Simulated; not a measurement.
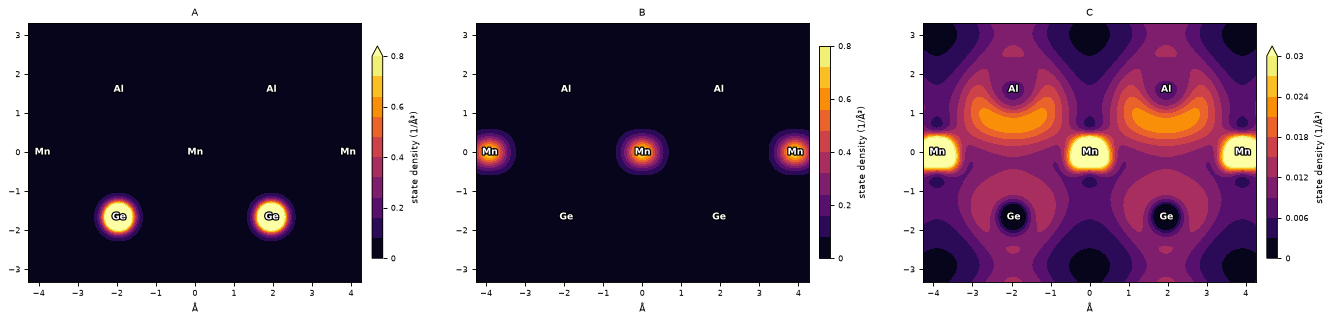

MnAlGe: densities of the states in three energy windows, on the (100) plane of the conventional cell.

Space group P4/nmm; not relaxed (largest force 0.9 eV/Å); spin-polarised. Net moment 3.5 μB in the 6-atom cell of the calculation; other magnetic orders weren't tried.

Theory: DFT PBE, scalar-relativistic, plane waves, PAW.

In a PAW calculation such maps are meaningful between the atoms, not at the nuclei.

> The windows, about the Fermi level, are −24.56 to −24.42 eV, −7.6 to −5.0 eV and 0.0 to +1.2 eV. Which panel shows which?

Panel A: −24.56 to −24.42 eV, a separate group of bands (semicore or deep states), mainly Ge 3d (over 95 %).
Panel B: 0.0 to +1.2 eV, the empty states just over the Fermi level, mainly Mn 3d (75 %), Ge 4p (10 %) and Al 3p (10 %).
Panel C: −7.6 to −5.0 eV, the lower third of the occupied valence band, mainly Ge 4p (35 %), Al 3s (25 %) and Mn 3d (15 %).
The characters are Löwdin shares on a minimal set of atomic orbitals. At the bottom of an sp band the diffuse p orbitals of such a set take a share of s-like charge between the atoms, so the p share there is overstated.

Cost: of two timed runs behind this (inputs of 6 atoms), the shorter needed 34 s of wall time and the longer 1.9 min, on 2 threads of Arm Neoverse N1. Launch command: `dft run input.yaml --threads 2 --pin off --max-ram 4096MiB --backend cpu --events-out ev --progress --plain --runs-dir out`. The hosts were shared, so the times are rough. The program was a development build.
